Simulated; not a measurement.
```
Ga N
1.0
     0.00000   -2.10852   -2.10852
     0.00000    2.10852   -2.10852
     4.04919    0.00000    0.00000
Ga N
2 2
Cartesian
  0.0000 0.0000 -2.1085
  2.0246 0.0000 0.0000
  2.0246 0.0000 -2.1085
  0.0000 0.0000 0.0000
```

Space group I4/mmm; started from the measured structure prototype, which need not be the ambient phase; changed on purpose from its base cell (uniaxial x strain -4.0%); computed pressure about 10 GPa in this cell.

Computed with an electronic-structure code, DFT, HSE06, plane waves, PAW.

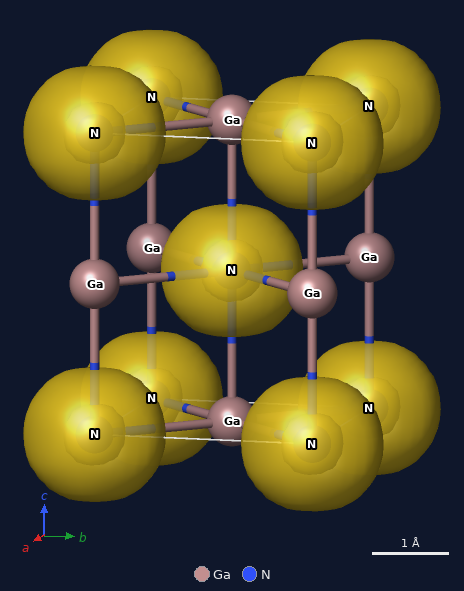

GaN. Isosurface of the electron localisation function at 0.65 (yellow), seen slightly off an axis. Only the valence region is drawn (cores and ρ < 0.01 e/Å³ removed). Sticks mark near contacts.

Question: Identify the bonds, lone pairs and shells in this picture.

Answer: The ELF exceeds this value in two regions wrapped around N (the valence shell of each), counted in one cell of 4 atoms. Any copies at cell faces, edges or corners count once.

Values along some short contacts:
Ga–N (2.02 Å): the ELF peaks at about 0.85 in the valence shell of N, 0.7 Å from its nucleus, and is about 0.40 at the midpoint. Ga–N (2.11 Å): the ELF peaks at about 0.85 in the valence shell of N, 0.7 Å from its nucleus, and is about 0.35 at the midpoint.

The HSE06 single point behind this (2 atoms in its input) took 28 s of wall time on 4 threads of Arm Neoverse V1, with a peak memory of 1.3 GiB. The command was `dft run input.yaml --threads 4 --pin off --max-ram 4608MiB --backend cpu --events-out ev --progress --plain --runs-dir out`. The host was shared, so the time is rough. The program was a development build.
